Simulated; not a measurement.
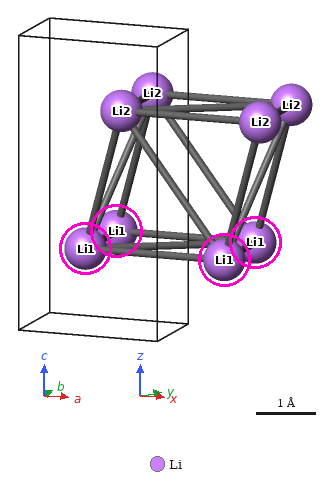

A scan of crystalline Li (P6_3/mmc): Li1 (one in each cell of 2 atoms) is moved over the plane of the Cartesian directions [1 1 0] and z, all else fixed. The picture shows the reference cell. The ringed atoms are those of the scanned coordinate. The picture is a ball-and-stick view of the cell of the calculation, repeated 2 × 2 × 1 with one cell outlined, seen nearly along the normal of the scanned plane.

All numbers below come from DFT PBEsol, scalar-relativistic, plane waves, PAW. Settings: plane-wave cutoff 420 eV; k-point mesh 18 × 18 × 10; occupations gaussian; smearing width 0.15 eV; no spin polarisation. Energies (free energies at the smearing named) are counted from the cell as listed in its source, which wasn't relaxed.

Input
```yaml
crystal:
  lattice:
    - [3.1110021516, 0.0, 0.0]
    - [-1.5555010758, 2.6942068945, 0.0]
    - [0.0, 0.0, 5.093]
  atoms:
    - { symbol: Li, position: [0.3333333333, 0.6666666667, 0.25] }
    - { symbol: Li, position: [0.6666666667, 0.3333333333, 0.75] }
basis:
  ecutwfc: 420
kpoints:
  mp_grid: { grid: [18, 18, 10] }
hamiltonian:
  xc: pbesol
scf:
  occupations: { method: gaussian, width: 0.15 }
output:
  forces: true
  stress: true
  eigenvalues: true
  write_density: true
  write_potential: true
  elf: true
  volumetric_format: npy
```

Run as
```bash
dft run input.yaml --threads 1 --pin off --max-ram 2560MiB --backend cpu --events-out ev --progress --plain --runs-dir out
```

Predict the energy profile on a grid with rows −0.30, −0.15, 0.00, 0.15, 0.30 and columns −0.30, −0.15, 0.00, 0.15, 0.30 (displacement along [1 1 0] (Å); displacement along z (Å)).

Rows: displacement along [1 1 0] (Å); columns: displacement along z (Å); values in meV/cell.

```
       −0.30  −0.15  0.00  0.15  0.30
−0.30   62.4   22.2   9.1  22.2  62.4
−0.15   53.8   14.9   2.2  14.9  53.8
 0.00   51.1   12.5   0.0  12.5  51.1
 0.15   53.5   14.6   1.9  14.6  53.5
 0.30   59.7   19.8   6.9  19.8  59.7
```

In pairs of (displacement along [1 1 0] (Å); displacement along z (Å)): the lowest computed point lies at (0.00, 0.00) (0.0 meV/cell), the highest at (−0.30, −0.30), (−0.30, 0.30) (62.4 meV/cell).  Over the ranges scanned the energy rises more along the second axis, the displacement along z.

As a map, interpolated between the computed points (dots):

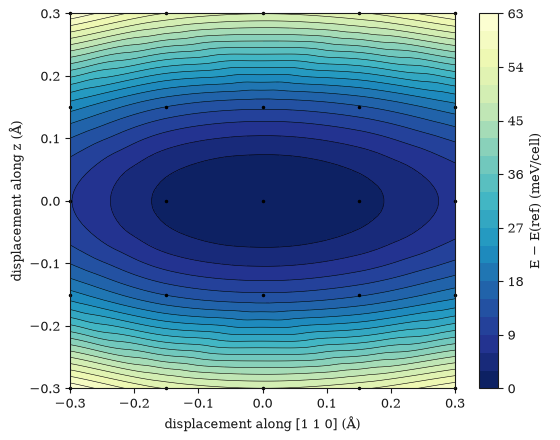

Timing: 15 of the runs behind this (PBEsol single point; inputs of 2 atoms) needed 5.1 to 28 s of wall time each (median 27 s), on one thread of Arm Neoverse V1. The hosts were shared, and the program was a development build.
